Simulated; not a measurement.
# SiO2: a test of stability by relaxation, part 3 of 4

This session takes SiO2 and sets out to relax the cell and break the symmetry and see whether a relaxation comes back.

DFT r2SCAN, scalar-relativistic, plane waves, PAW. The steps go on from the part before.

### 4 The undisturbed cell

Contents of input.yaml:

```yaml
crystal:
  lattice:
    - [5.0360754339, 0.0, 0.0]
    - [-2.5180377169, 4.3613692611, 0.0]
    - [0.0, 0.0, 8.5650778597]
  atoms:
    - { symbol: Si, position: [0.6666666667, 0.3333333333, 0.9370460698] }
    - { symbol: Si, position: [0.6666666667, 0.3333333333, 0.5629539302] }
    - { symbol: Si, position: [0.3333333333, 0.6666666667, 0.0629539302] }
    - { symbol: Si, position: [0.3333333333, 0.6666666667, 0.4370460698] }
    - { symbol: O, position: [0.0, 0.4133082251, 0.0] }
    - { symbol: O, position: [0.4133082251, 0.4133082251, 0.5] }
    - { symbol: O, position: [0.5866917749, 0.0, 0.5] }
    - { symbol: O, position: [0.5866917749, 0.5866917749, 0.0] }
    - { symbol: O, position: [1.0, 0.5866917749, 0.5] }
    - { symbol: O, position: [0.6666666667, 0.3333333333, 0.75] }
    - { symbol: O, position: [0.3333333333, 0.6666666667, 0.25] }
    - { symbol: O, position: [0.4133082251, 0.0, 0.0] }
basis:
  ecutwfc: 500
kpoints:
  mp_grid: { grid: [6, 6, 4] }
hamiltonian:
  xc: r2scan
scf:
  occupations: { method: gaussian, width: 0.05 }
output:
  forces: true
  stress: true
  eigenvalues: true
  write_density: true
  write_potential: true
  elf: true
  volumetric_format: npy
```

Started as:

```console
> dft run input.yaml --threads 2 --pin off --max-ram 5120MiB --backend cpu --events-out ev --progress --plain --runs-dir out
```

What it wrote:

```text
Warning: RAYON_NUM_THREADS=2 ignored (pool sized by the plan → 2); use --threads N
Engine: dft, aarch64-unknown-linux-gnu
Pseudopotentials: kind: paw
Pseudopotential: Si, paw, valence charge 4, recommended cutoff 500 eV (meta_gga), Si.paw
Pseudopotential: O, paw, valence charge 6, recommended cutoff 500 eV (meta_gga), O.paw
Functional definition: r2SCAN
  parameter k0 = 0.174
  parameter k1 = 0.065
  parameter a1 = 4.9479
  exchange = r2scan_x(k0 = k0, k1 = k1, a1 = a1)
  correlation = r2scan_c
Crystal: 12 atoms, lattice volume = 188.125 Å³
Basis set: ecut = 500 eV, 4741 PW (Γ), exchange–correlation on 160×160×256 points (64 copies of the dense FFT grid, shifted against one another)
Bands: 44, of which v1, the nominal top of the filled ones, is band 32 counted from 1 (31 counted from 0)
Symmetry: 12 space group operations
Space group: P6322 (ITA 182), of the structure as read, at distance tolerance 5.7e-5 Å
k-points: 21 of 144 (time reversal used)
Non-local potential: Si, projectors of the file, l = 0: 2, l = 1: 2, l = 2: 2
Non-local potential: O, projectors of the file, l = 0: 2, l = 1: 2, l = 2: 1
PAW form: soft (Blöchl's): semilocal exchange-correlation on the pseudo side does not see the compensation charge
PAW frozen core: Si, regenerated for the run's functional (the file was generated under x = pbe(κ = 0.804, μ = 0.2195149727645171), c = pbe(β = 0.06672455060314922))
PAW frozen core: O, regenerated for the run's functional (the file was generated under x = pbe(κ = 0.804, μ = 0.2195149727645171), c = pbe(β = 0.06672455060314922))
PAW one-centre angular grid: Si, 302 points (default); XC on 160 Gauss nodes
PAW one-centre angular grid: O, 302 points (default); XC on 160 Gauss nodes
Initial density: superposition of atomic densities (neutral atoms: chi_scale 0, normalization atom), corrected by the library's trained network
Initial wavefunctions: pseudopotential atomic-orbital guess
Functional: x = r2scan, c = r2scan; τ floored in thin density (d = 2e-4 eV/Å³)
SCF iter   1: F=—  HF=-7119.899517 eV  |F-HF|=—  |Δ(HF+E_count)|=         —  Δρ=6.45e-3  dr2=7.61e-2  dr2_τ=1.06e0  ethr=1.77e-3  ⟨swp⟩=7.2  Hψ=4973  notcnv=0  defer=25
preconditioner: auto → Resta (q_TF=auto, 2.280 Å⁻¹)  ε∞=2.5  [insulator: Δε(μ)=6.234 eV  Ē_g=17.795 eV  σ=0.050 eV  W_gap=1.00  n_scr=36 (ndim 8)  ℏωp=21.7 eV  f_vac=0.280  D(μ)=0.00/eV (n_scr^D=0)  ε∞_Penn≈2.5]
SCF iter   2: F=—  HF=-7120.235567 eV  |F-HF|=—  |Δ(HF+E_count)|=   3.36e-1  Δρ=4.23e-3  dr2=2.16e-2  dr2_τ=1.73e-3  ethr=1.19e-4  ⟨swp⟩=3.0  Hψ=2044  notcnv=0  defer=96
SCF iter   3: F=—  HF=-7120.233052 eV  |F-HF|=—  |Δ(HF+E_count)|=   2.52e-3  Δρ=4.73e-4  dr2=3.63e-4  dr2_τ=1.91e-4  ethr=3.37e-5  ⟨swp⟩=2.0  Hψ=1486  notcnv=0  defer=96
SCF iter   4: F=—  HF=-7120.233133 eV  |F-HF|=—  |Δ(HF+E_count)|=   8.06e-5  Δρ=1.66e-4  dr2=2.48e-5  dr2_τ=3.15e-6  ethr=5.67e-7  ⟨swp⟩=2.0  Hψ=1476  notcnv=0  defer=96
SCF iter   5: F=—  HF=-7120.233336 eV  |F-HF|=—  |Δ(HF+E_count)|=   2.03e-4  Δρ=7.92e-5  dr2=9.43e-6  dr2_τ=8.95e-7  ethr=3.87e-8  ⟨swp⟩=2.0  Hψ=1491  notcnv=0  defer=96
SCF iter   6: F=—  HF=-7120.233335 eV  |F-HF|=—  |Δ(HF+E_count)|=   4.89e-7  Δρ=3.53e-5  dr2=2.25e-6  dr2_τ=4.73e-8  ethr=1.47e-8  ⟨swp⟩=2.3  Hψ=1317  notcnv=0  defer=96
SCF iter   7: F=-7120.233335 eV  HF=-7120.233335 eV  |F-HF|=2.30e-8  |Δ(HF+E_count)|=   4.24e-8  Δρ=4.66e-6  dr2=3.28e-8  dr2_τ=2.60e-9  ethr=1.56e-10  ⟨swp⟩=16.9  Hψ=7901  notcnv=0
SCF 1 converged in 7 iterations: F = -7120.233335 eV  dr2 = 3.28e-8
SCF converged after 7 iterations
Free energy (F): -7120.233335 eV
Harris-Foulkes:  -7120.233335 eV  (|F-HF|=2.30e-8)
Internal energy: -7120.233335 eV  (E = F + TS)
E sigma→0 (E₀):  -7120.233335 eV
Fermi energy:    3.370467 eV
--- Per-component energies (eV) ---
  E_band       = -447.480027
  E_kinetic    = 1621.338400
  E_local      = -4930.571849  (includes V_loc(G=0)·N_el)
  E_nonlocal   = 472.017860
  E_hartree    = 1850.370976
  E_xc         = -799.762495
  E_vxc        = -1058.995970  (∫ρ·V_xc dr)
  E_paw        = -3368.206634  (= ΣΔE_a)
  E_vpaw       = -318.991615  (= ΣTr[D̂ρ^β])
  E_aug_tail   = 0.008675  (compensation charges beyond the density's cutoff)
  E_vtau       = 66.972990  (kinetic-family band-sum trace: ∫τ·v_τ [+ j·A + Jᵃ·Aᵃ] dr)
  E_ewald      = -1964.867009
  E_core_change = -0.561259  (= ΣΔE_core)
  E_smearing   = -0.000000  (= −TS)
  E_closure    = -0.000000  (closes the sum)
  Σ components = -7120.233335   (vs F -7120.233335, Δ=0.00e0)
--- Forces (eV/Å), atoms counted from 1 ---
  atom   1  Si     0.00000000     0.00000000     0.00068897
  atom   2  Si     0.00000000     0.00000000    -0.00068897
  atom   3  Si    -0.00000000    -0.00000000    -0.00068897
  atom   4  Si    -0.00000000    -0.00000000     0.00068897
  atom   5  O      0.00006349    -0.00010997     0.00000000
  atom   6  O     -0.00006349    -0.00010997    -0.00000000
  atom   7  O      0.00012698    -0.00000000     0.00000000
  atom   8  O      0.00006349     0.00010997    -0.00000000
  atom   9  O     -0.00006349     0.00010997     0.00000000
  atom  10  O      0.00000000     0.00000000    -0.00000000
  atom  11  O     -0.00000000    -0.00000000     0.00000000
  atom  12  O     -0.00012698     0.00000000     0.00000000
  max |Σ_I F_I| component: 2.20e-17 eV/Å
--- Stress (GPa, compression-positive) ---
        0.003809       0.000000       0.000000
        0.000000       0.003809       0.000000
        0.000000       0.000000       0.002028
  P = ⅓ Tr σ = 0.0032 GPa (0.032 kbar)
--- Band table (eV; the first three rows and the last of 21) ---
  k-point 0: bands = ["-20.1658", "-19.7611", "-18.7706", "-18.1434", "-18.1206", "-18.1206", "-18.1104", "-18.1104", "-9.5231", "-8.2669", "-6.3778", "-5.6162", "-5.5767", "-5.5767", "-5.3910", "-5.3910", "-2.8187", "-2.3742", "-2.3742", "-2.0237", "-2.0237", "-1.7585", "-1.6679", "-1.6679", "-1.6308", "-1.6308", "-0.5710", "-0.5506", "-0.5506", "-0.5151", "0.2199", "0.2199", "6.4614", "8.9668", "9.0799", "10.0808", "10.6803", "10.6803", "11.1446", "11.3524", "11.3524", "11.7045", "13.1289", "13.1289"]
  k-point 1: bands = ["-20.1220", "-19.8451", "-18.6556", "-18.2215", "-18.1203", "-18.1179", "-18.1131", "-18.1107", "-9.3774", "-8.5152", "-6.1992", "-5.6877", "-5.6141", "-5.4872", "-5.4836", "-5.3475", "-2.6762", "-2.3647", "-2.3129", "-2.1128", "-2.0861", "-1.9282", "-1.6553", "-1.6518", "-1.6333", "-1.6312", "-0.5941", "-0.5597", "-0.5214", "-0.2535", "-0.0434", "0.2792", "6.6812", "8.0899", "9.9532", "10.2839", "10.3997", "10.8111", "11.0772", "11.2364", "11.4189", "11.9738", "12.6579", "13.0211"]
  k-point 2: bands = ["-20.0011", "-20.0011", "-18.4228", "-18.4228", "-18.1172", "-18.1172", "-18.1138", "-18.1138", "-8.9899", "-8.9899", "-5.8977", "-5.8977", "-5.5779", "-5.5779", "-5.3869", "-5.3869", "-2.3153", "-2.3153", "-2.2680", "-2.2680", "-2.2061", "-2.2061", "-1.6404", "-1.6404", "-1.6360", "-1.6360", "-0.5384", "-0.5384", "-0.3722", "-0.3722", "0.0903", "0.0903", "7.2699", "7.2699", "10.4619", "10.4619", "10.6891", "10.6891", "10.8355", "10.8355", "11.8832", "11.8832", "12.8021", "12.8021"]
  k-point 20: bands = ["-19.5010", "-19.5010", "-19.0260", "-19.0260", "-18.1579", "-18.1579", "-18.1512", "-18.1512", "-8.0267", "-8.0267", "-6.7231", "-6.7231", "-5.2140", "-5.2140", "-5.0116", "-5.0116", "-2.8645", "-2.8645", "-2.6190", "-2.6190", "-2.0424", "-2.0424", "-1.8593", "-1.8593", "-1.1955", "-1.1955", "-0.9711", "-0.9711", "-0.4433", "-0.4433", "-0.2955", "-0.2955", "9.7604", "9.7604", "9.7642", "9.7642", "9.8649", "9.8649", "11.4221", "11.4221", "11.6414", "11.6414", "12.1489", "12.1489"]
```

Run time: 17 s. Hardware: 2 threads of Arm Neoverse V2, shared host; peak memory 0.8 GiB.

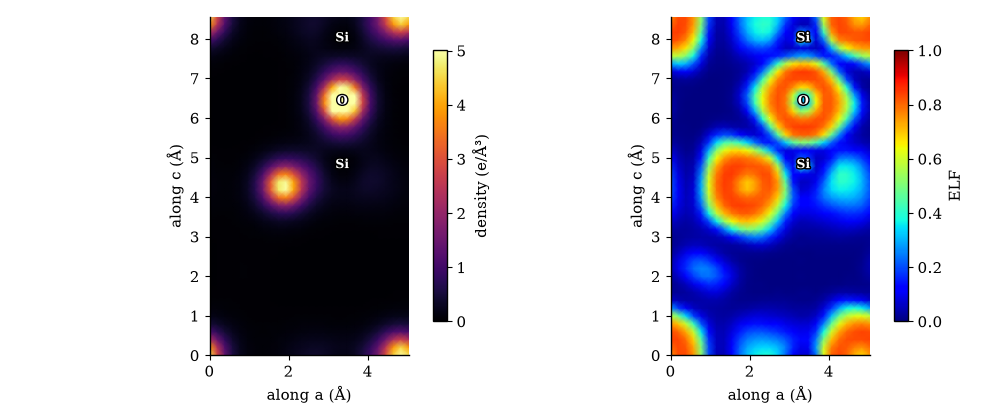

Density (left) and ELF (right) in a lattice plane of the grid's cell (edges 5.04 and 8.57 Å, at 0.333 of the third edge), which holds Si and O. Only atoms in the plane are labelled; the density scale stops at 5.01 e/Å³. Both are smooth fields of the valence electrons: close to the nuclei they are not physical.

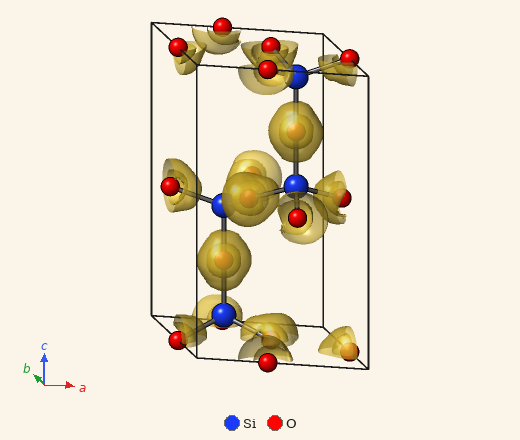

Surface of ELF = 0.80, drawn in one cell.

Maxima of ELF outside the ion cores: 0.86 on the O–Si line, 0.7 Å from O; 0.86 in the shell around O, 0.7 Å from O; 0.86 beside O, off the lines to its neighbours, 0.7 Å from O.

Reference values: F = -7120.2333 eV; pressure 0.00 GPa; largest force 0.001 eV/Å; gap on the mesh 6.18 eV.

### 5 Breaking the symmetry

All atoms moved at random, sigma 0.15 Å a component, cell strained at random, sigma 0.1. Displacements in the unstrained cell, with the mean shift removed:

```
atom  ux (Å)  uy (Å)  uz (Å)
 Si1   0.016   0.195   0.259
 Si2   0.052  -0.060   0.075
 Si3  -0.171  -0.233  -0.040
 Si4   0.170   0.123  -0.472
  O5  -0.229   0.190   0.120
  O6  -0.053  -0.281  -0.045
  O7   0.045   0.102   0.084
  O8  -0.249  -0.004   0.026
  O9   0.059   0.113  -0.102
 O10  -0.126  -0.189  -0.210
 O11   0.335   0.027   0.124
 O12   0.152   0.017   0.178
```

Strain (xx, yy, zz, yz, xz, xy; engineering shear): (-0.0141, -0.1171, 0.1429, -0.1468, 0.0222, 0.0452).

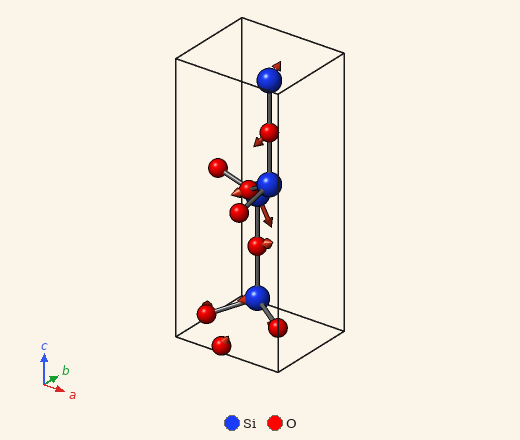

The displacements as arrows, enlarged. Each atom of the cell is drawn once.

### 6 The disturbed cell, one point

Contents of input.yaml:

```yaml
crystal:
  lattice:
    - [4.965109331, 0.1138219238, 0.0557875725]
    - [-2.3839819879, 3.7937486623, -0.3480315168]
    - [0.0948804099, -0.6287026903, 9.7892505395]
  atoms:
    - { symbol: Si, position: [0.6921289229, 0.3779880108, 0.9673319177] }
    - { symbol: Si, position: [0.6701894736, 0.3196407411, 0.5717400669] }
    - { symbol: Si, position: [0.272630368, 0.6132892816, 0.058292873] }
    - { symbol: Si, position: [0.3811773202, 0.6949209273, 0.3819801731] }
    - { symbol: O, position: [-0.0236319281, 0.4569591037, 0.0140249178] }
    - { symbol: O, position: [0.3705271356, 0.3489362236, 0.4948036848] }
    - { symbol: O, position: [0.6072476907, 0.0234053204, 0.5098235098] }
    - { symbol: O, position: [0.5367133818, 0.5857314551, 0.0030541838] }
    - { symbol: O, position: [1.0246152628, 0.612526749, 0.4880805363] }
    - { symbol: O, position: [0.6198999654, 0.2899216948, 0.7255321758] }
    - { symbol: O, position: [0.4030135494, 0.6728241805, 0.2645186576] }
    - { symbol: O, position: [0.4454888578, 0.003856312, 0.0208173035] }
basis:
  ecutwfc: 500
kpoints:
  mp_grid: { grid: [6, 6, 4] }
hamiltonian:
  xc: r2scan
scf:
  occupations: { method: gaussian, width: 0.05 }
output:
  forces: true
  stress: true
  eigenvalues: true
```

Started as:

```console
> dft run input.yaml --threads 2 --pin off --max-ram 5120MiB --backend cpu --events-out ev --progress --plain --runs-dir out
```

What it wrote (excerpt; [...] marks lines left out):

```text
Warning: RAYON_NUM_THREADS=2 ignored (pool sized by the plan → 2); use --threads N
[...]
[... 4 set-up lines as earlier in the session ...]
[...]
Crystal: 12 atoms, lattice volume = 186.024 Å³
[...]
  atom   5  O     -0.67726253    -6.01680927     0.16643457
  atom   6  O      0.37290284     2.78338498    -2.22522246
  atom   7  O     11.24826942   -30.18294012   -16.02568207
  atom   8  O      4.30606013    -0.07053868    -1.44865330
[...]
--- Stress (GPa, compression-positive) ---
       53.715440      -3.305564      -2.724579
       -3.305552      39.614880      25.164026
       -2.724566      25.164022      50.740711
  P = ⅓ Tr σ = 48.0237 GPa (480.237 kbar)
--- Band table (eV; the first three rows and the last of 76) ---
[...]
```

Wall time 77 s (2 threads of Arm Neoverse V2, shared host); peak memory 1.1 GiB.

[end of part 3 of 4]
